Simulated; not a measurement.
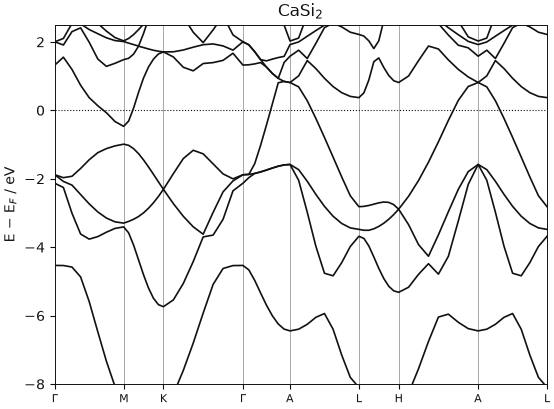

Band structure. Energies are counted from the Fermi level. The path runs straight from each named point to the next.

> Which Bravais lattice do the labels of the path belong to?

A hexagonal (primitive) lattice: the path Γ–M–K–Γ–A–L–H–A–L runs through the special points of its Brillouin zone.

System: CaSi2, space group P-3m1 (No. 164), 3 atoms in the cell.

```cif
data_structure
_symmetry_space_group_name_H-M 'P-3m1'
_symmetry_Int_Tables_number 164
_cell_length_a 3.8844
_cell_length_b 3.8844
_cell_length_c 4.9177
_cell_angle_alpha 90.000
_cell_angle_beta 90.000
_cell_angle_gamma 120.000
_cell_volume 64.26
loop_
_atom_site_label
_atom_site_type_symbol
_atom_site_symmetry_multiplicity
_atom_site_Wyckoff_symbol
_atom_site_fract_x
_atom_site_fract_y
_atom_site_fract_z
_atom_site_occupancy
Ca1 Ca 1 a 0.00000 0.00000 0.00000 1
Si1 Si 2 d 0.66667 0.33333 0.58437 1
```

DFT, r2SCAN, all-electron PAW with datasets made for the crystal, scalar-relativistic, no spin polarisation, 11×11×8 k mesh, 220 eV cutoff.

> Metal, semiconductor or insulator?

A metal: 2 bands cross the Fermi level along this path.

> Which levels at K lie nearest to the Fermi level?

At K the nearest levels lie 2.31 eV below and 1.71 eV above the Fermi level.

Time and hardware: the run behind this (3 atoms in its input) needed 25 s of wall time on one thread (processor not recorded). The program was a development build.
